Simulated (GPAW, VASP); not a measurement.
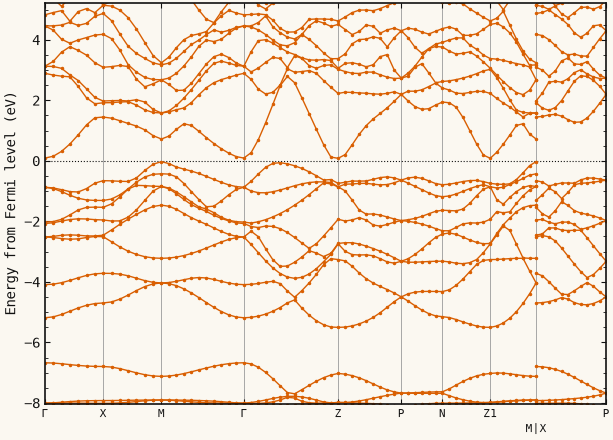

Band structure. Energies are counted from the Fermi level.

### Which of these calculations gave it?
A. CdAs$_{2}$, space group I4_122, 6 atoms in the primitive cell (a = 8.038 Å, c = 4.726 Å (tetragonal axes)); LDA
B. zincblende InP, space group F-43m, 2 atoms in the primitive cell (cubic a = 5.861 Å); AM05+SOC
C. GaSe, space group R3m (No. 160), 4 atoms in the primitive cell (a = 3.774 Å, c = 26.114 Å (hexagonal axes)); LDA

A. The bands leave a gap. The gap along this path is 0.11 eV and indirect, from the valence-band top at M to the conduction-band bottom at Z; the smallest direct gap is 0.74 eV, between Γ and Z. It is not wide against the smearing used. At Γ the lowest conduction band lies only 0.01 eV higher. The top valence level at M is a single band, not degenerate (spin aside). The top valence band spans 1.0 eV and the lowest conduction band 2.7 eV. A body-centred tetragonal lattice: the path Γ–X–M–Γ–Z–P–N–Z1–M|X–P runs through the special points of its Brillouin zone.

Computed with GPAW 26.7.0: LDA, the program's PAW data sets (release 1.2.1) made for this functional, no spin polarisation, no spin-orbit coupling, 5×5×5 k mesh, 600 eV cutoff, Fermi-Dirac smearing of 0.05 eV.

Spin-orbit coupling is left out, which matters for As. LDA, GGA and most meta-GGA functionals understate gaps. The cell is at −3 GPa in this functional. The cell is a database's computed one. In reduced coordinates of the cell that was run, X is (0, 0, 0.5), M is (−0.5, 0.5, 0.5), Z is (0.336, 0.336, −0.336), P is (0.25, 0.25, 0.25), N is (0, 0.5, 0) and Z1 is (−0.336, 0.664, 0.336).

Wall times: AM05 band structure in GPAW (2 atoms), 20 s on one thread of AMD EPYC 9R45 (Zen 5); LDA band structure in GPAW (6 atoms), 8.6 min on one thread of Arm Neoverse V1. The hosts were shared, so the times are rough.
